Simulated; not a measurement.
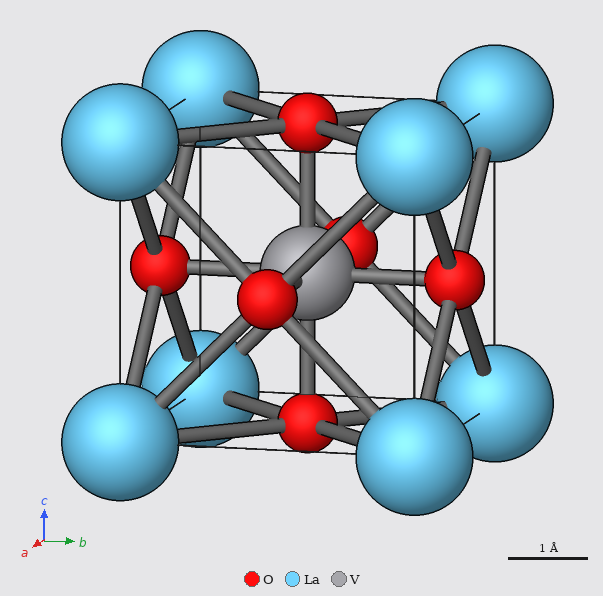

The image is a ball-and-stick drawing of a crystal, viewed slightly off an axis. The frame is the conventional unit cell; atoms at its boundary are shown with their periodic copies.

Which compound is drawn?

Answer. LaVO3. The cell holds 1 La, 1 V, 3 O, counting shared atoms by their share.

Give the space group.

Answer. Pm-3m (No. 221), with O on 3c, La on 1a and V on 1b.

Give the prototype.

Answer. Cubic perovskite.

What lies around V?

Answer. Six O in an octahedral arrangement at about 2.0 Å.

Describe the connectivity.

Answer. The bonds build a three-dimensional framework.

Starting structure: a structure as deposited in the Crystallography Open Database. Earlier steps of the study may have refined or changed the cell and positions. It went into a calculation with the program.

Run time: the run behind this (5 atoms in its input) took 4.9 s on 2 threads (processor not recorded). The program was a development build.
